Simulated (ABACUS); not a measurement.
## Run report: AgI, relaxation of cell and atoms

System: AgI (F-43m, 2 atoms in the cell).
Method: Kohn-Sham DFT of a periodic cell, rPW86PBE, SSSP 1.3 efficiency PBE (ABACUS 3.10.1).

The structure derives from an entry of the Crystallography Open Database.

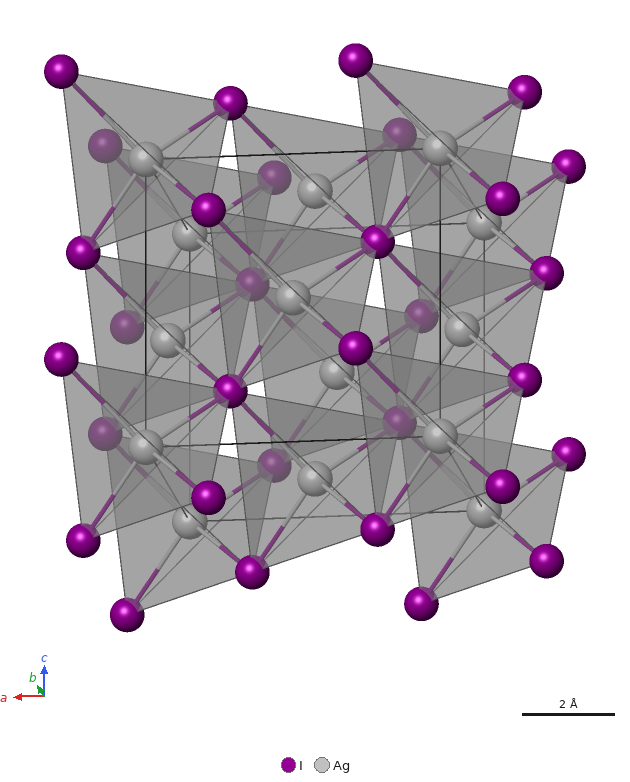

**Figure 1.** The input geometry (polyhedral view of the cell 4 times as large as that of the calculation, set on its symmetry axes, seen at an oblique angle; polyhedra are completed across the faces of the cell).

The input:
```
INPUT_PARAMETERS
suffix              AgI
calculation         cell-relax
basis_type          pw
pseudo_dir          ./
symmetry            1
dft_functional      GGA_X_RPW86+GGA_C_PBE
ecutwfc             55
pseudo_rcut         10
nspin               1
nbands              17
ks_solver           dav
smearing_method     fd
smearing_sigma      0.00367493
scf_thr             1e-08
scf_nmax            100
mixing_type         broyden
mixing_beta         0.7
cal_force           1
cal_stress          1
ecutrho             440
relax_nmax          60
force_thr_ev        0.02
relax_method        cg
out_stru            1
stress_thr          0.5
kpar                4
```

File STRU:
```
ATOMIC_SPECIES
I 126.9045 I.pbe-n-kjpaw_psl.0.2.UPF
Ag 107.8682 Ag_ONCV_PBE-1.0.oncvpsp.upf

LATTICE_CONSTANT
1.8897261246

LATTICE_VECTORS
0.0000000000 3.2365000000 3.2365000000
3.2365000000 0.0000000000 3.2365000000
3.2365000000 3.2365000000 0.0000000000

ATOMIC_POSITIONS
Direct

I
0.0
1
0.7500000000 0.7500000000 0.7500000000 1 1 1

Ag
0.0
1
0.0000000000 0.0000000000 0.0000000000 1 1 1
```

File KPT:
```
K_POINTS
0
Gamma
6 6 6 0 0 0
```

Run on 4 threads of Intel Xeon (Sapphire Rapids), 16 GiB of memory available, shared host.

Launched with:
```bash
OMP_NUM_THREADS=1 mpirun -np 4 abacus > log
```

Output:
```
ABACUS v3.10.1

               Atomic-orbital Based Ab-initio Computation at UStc

 ------------------------------------------------------------------------------------

 READING GENERAL INFORMATION
                           global_out_dir = OUT.AgI/
                           global_in_card = INPUT
                               pseudo_dir = ./
                              orbital_dir =
                                    DSIZE = 4
                                    GSIZE = 1

 READING UNITCELL INFORMATION
                                    ntype = 2
                  lattice constant (Bohr) = 1.88973
              lattice constant (Angstrom) = 1

 READING ATOM TYPE 1
                               atom label = I
                      L=0, number of zeta = 1
                      L=1, number of zeta = 1
                      L=2, number of zeta = 1
             number of atom for this type = 1

 READING ATOM TYPE 2
                               atom label = Ag
                      L=0, number of zeta = 1
                      L=1, number of zeta = 1
                      L=2, number of zeta = 1
             number of atom for this type = 1

                        TOTAL ATOM NUMBER = 2
DIRECT COORDINATES
    atom                   x                   y                   z     mag                  vx                  vy                  vz
taud_I1            0.7500000000        0.7500000000        0.7500000000  0.0000        0.0000000000        0.0000000000        0.0000000000
taud_Ag1            0.0000000000        0.0000000000        0.0000000000  0.0000        0.0000000000        0.0000000000        0.0000000000

                          Volume (Bohr^3) = 457.566
                             Volume (A^3) = 67.8042

 Lattice vectors: (Cartesian coordinate: in unit of a_0)
                   +0             +3.2365             +3.2365
              +3.2365                  +0             +3.2365
              +3.2365             +3.2365                  +0
 Reciprocal vectors: (Cartesian coordinate: in unit of 2 pi/a_0)
            -0.154488           +0.154488           +0.154488
            +0.154488           -0.154488           +0.154488
            +0.154488           +0.154488           -0.154488
 The esolver type has been set to : ksdft_pw

 !!!!!!!!!!!!!!!!!!!!!!!!!!!!!!!!!!!!!!!!!!!!!!!!!!!!!!!!!
                         NOTICE
 !!!!!!!!!!!!!!!!!!!!!!!!!!!!!!!!!!!!!!!!!!!!!!!!!!!!!!!!!

 PAW POTENTIAL IS NOT SUPPORTED
 CHECK IN FILE : OUT.AgI/warning.log

 !!!!!!!!!!!!!!!!!!!!!!!!!!!!!!!!!!!!!!!!!!!!!!!!!!!!!!!!!
                         NOTICE
 !!!!!!!!!!!!!!!!!!!!!!!!!!!!!!!!!!!!!!!!!!!!!!!!!!!!!!!!!
 Check in file : OUT.AgI/warning.log
```

Standard output:
```
ABACUS v3.10.1

               Atomic-orbital Based Ab-initio Computation at UStc

 !!!!!!!!!!!!!!!!!!!!!!!!!!!!!!!!!!!!!!!!!!!!!!!!!!!!!!!!!
                         NOTICE
 !!!!!!!!!!!!!!!!!!!!!!!!!!!!!!!!!!!!!!!!!!!!!!!!!!!!!!!!!

 PAW POTENTIAL IS NOT SUPPORTED
 CHECK IN FILE : OUT.AgI/warning.log

 !!!!!!!!!!!!!!!!!!!!!!!!!!!!!!!!!!!!!!!!!!!!!!!!!!!!!!!!!
                         NOTICE
 !!!!!!!!!!!!!!!!!!!!!!!!!!!!!!!!!!!!!!!!!!!!!!!!!!!!!!!!!
```

File warning.log:
```
Pseudopot_upf::read_pseudo_upf201_header  warning : PAW POTENTIAL IS NOT SUPPORTED
```

Outcome:

```tsv
quantity	value
outcome	refused by the program
space group (tolerance 0.01 Å)	F-43m (216)
electrons treated	26
```

The program refused the input: “PAW POTENTIAL IS NOT SUPPORTED”

Time and hardware: the rPW86PBE cell relaxation behind this (2 atoms in its input) lasted 0.16 s of wall time on 4 MPI ranks of Intel Xeon Platinum 8488C (Sapphire Rapids). The machine was shared with other jobs, which can slow a run.
